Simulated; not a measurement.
# Run report: SnO2, geometry relaxation (part 2 of 2)

The same run, continued: SnO2 (I4₁/amd, 6 atoms in the cell); DFT r2SCAN, scalar-relativistic, plane waves, PAW, no spin polarisation; cutoff 500 eV, 10×10×10 k-mesh, Gaussian smearing of 0.02 eV. The structure was made by swapping elements on the sites of another compound; it need not be a known phase. It belongs to a series of runs on one base structure; here: Ti -> Sn on all its sites, cell and atoms relaxed.

Geometry of the input (Å; fractional positions):
```
-1.9981  1.9981  5.1074
1.9981  -1.9981  5.1074
1.9981  1.9981  -5.1074
Sn 0.0000  0.0000  0.0000
Sn 0.7500  0.2500  0.5000
O  0.9536  0.4536  0.5000
O  0.2036  0.2036  0.0000
O  0.5464  0.0464  0.5000
O  0.7964  0.7964  0.0000
```

```
basis re-selected at this cell: Δ(F+E_penalty+E_count) = -1.516e-5 eV, ΔP = -0.000 GPa vs the last step (what re-selecting the basis moved, of the pressure what is left beyond the Pulay correction that the steps carried, after the strain that the cell walked since its last selection, with what the two solves' SCF thresholds leave and, on support functions, any second-order correction that the steps lacked; it is no measure of the basis error at this ecutwfc). This SCF's stress stands 2.60e-2 GPa from its target on what of the cell is left free (relax.cell.stress_tol is 1.00e-1 GPa) and its largest allowed force component is 1.90e-3 eV/Å (relax.f_tol is 1.00e-2 eV/Å): within both
SCF converged after 5 iterations
Free energy (F): -14351.913430 eV
Harris-Foulkes:  -14351.913430 eV  (|F-HF|=1.82e-12)
Internal energy: -14351.913430 eV  (E = F + TS)
E sigma→0 (E₀):  -14351.913430 eV
Fermi energy:    7.784520 eV
--- Per-component energies (eV) ---
  E_band       = -257.588111
  E_kinetic    = 1085.162178
  E_local      = -3557.965979  (includes V_loc(G=0)·N_el)
  E_nonlocal   = 131.540767
  E_hartree    = 1791.890673
  E_xc         = -1035.313615
  E_vxc        = -622.369410  (∫ρ·V_xc dr)
  E_paw        = -8986.161611  (= ΣΔE_a)
  E_vpaw       = -917.330642  (= ΣTr[D̂ρ^β])
  E_aug_tail   = 0.003977  (compensation charges beyond the density's cutoff)
  E_vtau       = 39.589658  (kinetic-family band-sum trace: ∫τ·v_τ [+ j·A + Jᵃ·Aᵃ] dr)
  E_ewald      = -3782.412697
  E_core_change = 1.342876  (= ΣΔE_core)
  E_smearing   = -0.000000  (= −TS)
  E_closure    = 0.000000  (closes the sum)
  Σ components = -14351.913430   (vs F -14351.913430, Δ=0.00e0)
--- Forces (eV/Å), atoms counted from 1 ---
  atom   1  Sn    -0.00000000    -0.00000000     0.00000000
  atom   2  Sn    -0.00000000     0.00000000     0.00000000
  atom   3  O      0.00000000     0.00000000     0.00189637
  atom   4  O      0.00000000     0.00000000     0.00189637
  atom   5  O      0.00000000     0.00000000    -0.00189637
  atom   6  O      0.00000000    -0.00000000    -0.00189637
  max |Σ_I F_I| component: 7.70e-18 eV/Å
--- Stress (GPa, compression-positive) ---
        0.017573      -0.000000      -0.000000
       -0.000000       0.017573      -0.000000
       -0.000000       0.000000       0.025979
  P = ⅓ Tr σ = 0.0204 GPa (0.204 kbar)
--- Band table (eV; the first three rows and the last of 102) ---
  k-point 0: bands = ["-14.4623", "-14.4272", "-14.2688", "-13.5958", "-13.4664", "-13.4664", "-13.3229", "-13.3098", "-13.3098", "-13.2810", "-12.6611", "-9.9052", "-9.1991", "-9.0199", "1.8434", "1.8958", "1.8958", "2.5236", "3.2292", "3.2292", "4.9885", "5.6130", "5.9539", "5.9539", "6.2072", "6.2072", "8.9520", "12.9977", "16.6290", "17.2707", "17.4808", "19.2887"]
  k-point 1: bands = ["-14.4390", "-14.3761", "-14.2207", "-13.6319", "-13.4692", "-13.4595", "-13.3269", "-13.3248", "-13.3149", "-13.2827", "-12.5224", "-9.9991", "-9.2328", "-9.1860", "0.7474", "2.1570", "2.2203", "2.7579", "3.0298", "3.8222", "5.1987", "5.4983", "5.6041", "5.9843", "6.0577", "6.2638", "9.5929", "13.0809", "16.8343", "17.3241", "17.4157", "18.5852"]
  k-point 2: bands = ["-14.3746", "-14.2305", "-14.0829", "-13.7253", "-13.4782", "-13.4399", "-13.3380", "-13.3291", "-13.3289", "-13.2898", "-12.1686", "-10.2516", "-9.6159", "-9.3490", "-0.1949", "1.7877", "2.0396", "2.8513", "4.0859", "4.7912", "4.8625", "5.1896", "5.6657", "5.6975", "6.0635", "6.3924", "10.9095", "13.3700", "17.1552", "17.1925", "17.2918", "17.5275"]
  k-point 101: bands = ["-14.6229", "-14.6229", "-13.7205", "-13.7205", "-13.5074", "-13.5074", "-13.3020", "-13.3020", "-13.2653", "-13.2653", "-11.7568", "-11.7568", "-8.6795", "-8.6795", "1.5033", "1.5033", "3.2041", "3.2041", "3.8484", "3.8484", "3.9386", "3.9386", "5.5821", "5.5821", "6.3146", "6.3146", "11.6346", "11.6346", "14.9524", "14.9524", "19.6094", "19.6094"]
--- Relaxed structure (3 steps of the walk, 3 accepted, 1 SCFs on fresh bases) ---
  F+E_penalty+E_count = -14351.91343028 eV   max|allowed force component| = 1.896e-3 eV/Å   (the final SCF, on the basis selected at the relaxed cell)
  cell:  # Å, volume = 81.5935 Å³
    - [-1.9994894307611635, 1.9994894307611635, 5.102196064337921]
    - [1.9994894307611635, -1.9994894307611635, 5.102196064337921]
    - [1.9994894307611635, 1.9994894307611635, -5.102196064337921]
  atoms:
    - { symbol: Sn, position: [-1.7690037817278163e-21, -1.769003781727823e-21, -1.6315851281868818e-36] }
    - { symbol: Sn, position: [0.75, 0.25, 0.5] }
    - { symbol: O, position: [0.9536214775252212, 0.45362147752522125, 0.5000000000000001] }
    - { symbol: O, position: [0.203621477525221, 0.203621477525221, 4.8794784172397934e-36] }
    - { symbol: O, position: [0.5463785224747791, 0.04637852247477897, 0.5] }
    - { symbol: O, position: [0.7963785224747791, 0.7963785224747791, 5.6144723379994453e-36] }
```

Trajectory as extended XYZ (Å, eV, eV/Å), 4 frames, from step=1 to step=4
```
6
Lattice="-1.9981 1.9981 5.1074 1.9981 -1.9981 5.1074 1.9981 1.9981 -5.1074" Properties=species:S:1:pos:R:3:forces:R:3 step=1 energy=-14351.91331 pressure_GPa=0.04
Sn    0.0000    0.0000    0.0000    0.0000   0.0000   0.0000
Sn    0.0000    1.9981    2.5537    0.0000   0.0000   0.0000
O     0.0000    1.9981    4.6338    0.0000   0.0000  -0.0186
O     0.0000    0.0000    2.0801    0.0000   0.0000  -0.0186
O     0.0000    1.9981    0.4736    0.0000   0.0000   0.0186
O     0.0000    0.0000    8.1347    0.0000   0.0000   0.0186
6
Lattice="-1.9987 1.9987 5.1060 1.9987 -1.9987 5.1060 1.9987 1.9987 -5.1060" Properties=species:S:1:pos:R:3:forces:R:3 step=2 energy=-14351.91338 pressure_GPa=0.01
Sn    0.0000    0.0000    0.0000    0.0000   0.0000   0.0000
Sn    0.0000    1.9987    2.5530    0.0000   0.0000   0.0000
O     0.0000    1.9987    4.6322    0.0000   0.0000  -0.0089
O     0.0000    0.0000    2.0792    0.0000   0.0000  -0.0089
O     0.0000    1.9987    0.4738    0.0000   0.0000   0.0089
O     0.0000    0.0000    8.1327    0.0000   0.0000   0.0089
6
Lattice="-1.9995 1.9995 5.1022 1.9995 -1.9995 5.1022 1.9995 1.9995 -5.1022" Properties=species:S:1:pos:R:3:forces:R:3 step=3 energy=-14351.91342 pressure_GPa=0.02
Sn    0.0000    0.0000    0.0000    0.0000   0.0000   0.0000
Sn    0.0000    1.9995    2.5511    0.0000   0.0000   0.0000
O     0.0000    1.9995    4.6289    0.0000   0.0000   0.0019
O     0.0000    0.0000    2.0778    0.0000   0.0000   0.0019
O     0.0000    1.9995    0.4733    0.0000   0.0000  -0.0019
O     0.0000    0.0000    8.1266    0.0000   0.0000  -0.0019
6
Lattice="-1.9995 1.9995 5.1022 1.9995 -1.9995 5.1022 1.9995 1.9995 -5.1022" Properties=species:S:1:pos:R:3:forces:R:3 step=4 energy=-14351.91343 pressure_GPa=0.02
Sn    0.0000    0.0000    0.0000    0.0000   0.0000   0.0000
Sn    0.0000    1.9995    2.5511    0.0000   0.0000   0.0000
O     0.0000    1.9995    4.6289    0.0000   0.0000   0.0019
O     0.0000    0.0000    2.0778    0.0000   0.0000   0.0019
O     0.0000    1.9995    0.4733    0.0000   0.0000  -0.0019
O     0.0000    0.0000    8.1266    0.0000   0.0000  -0.0019
```

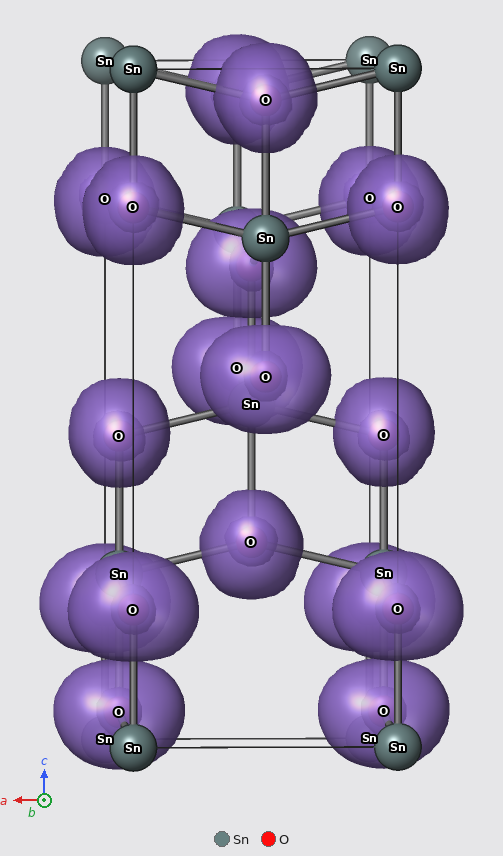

Fig. 1: Isosurface of the ELF at 0.7 (purple), seen at an oblique angle. Only the valence region is drawn (cores and ρ < 0.01 e/Å³ removed). Sticks mark near contacts. The outline is the cell set on symmetry axes. Values along some short contacts: Sn–O (2.05 Å): the ELF is about 0.25 at the midpoint. The plotted fields are those of the smooth pseudo-waves, so they aren't physical inside the PAW spheres.

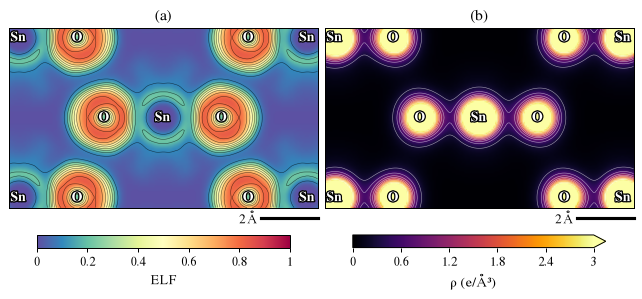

Fig. 2: (a) electron localisation function; (b) valence charge density (pseudo) on the (110) plane of the conventional cell. Atoms in the plane: Sn and O. Sn–O (2.08 Å): ρ at the midpoint is about 0.64 e/Å³; the ELF is about 0.25 at the midpoint. Away from the nuclei the density in this plane falls to 0.01 e/Å³ at its lowest.

Summary

```tsv
quantity	value
outcome	converged
space group (tolerance 0.01 Å)	I4₁/amd (141)
electrons treated	52
free energy	−14351.9134 eV
Fermi energy	7.785 eV
gap on the k-point mesh	2.34 eV
pressure	0.02 GPa
final volume	81.59 Å³
largest force (length of the vector) at the end	0.002 eV/Å
final cell	a = 5.833 Å, b = 5.833 Å, c = 5.833 Å, α = 139.91°, β = 139.91°, γ = 57.99°
hardware	1 thread of Oxide Virtual Turin-like (Zen 5), 32 GiB of memory available, shared host
wall time	2.6 min
peak memory	0.99 GiB
```
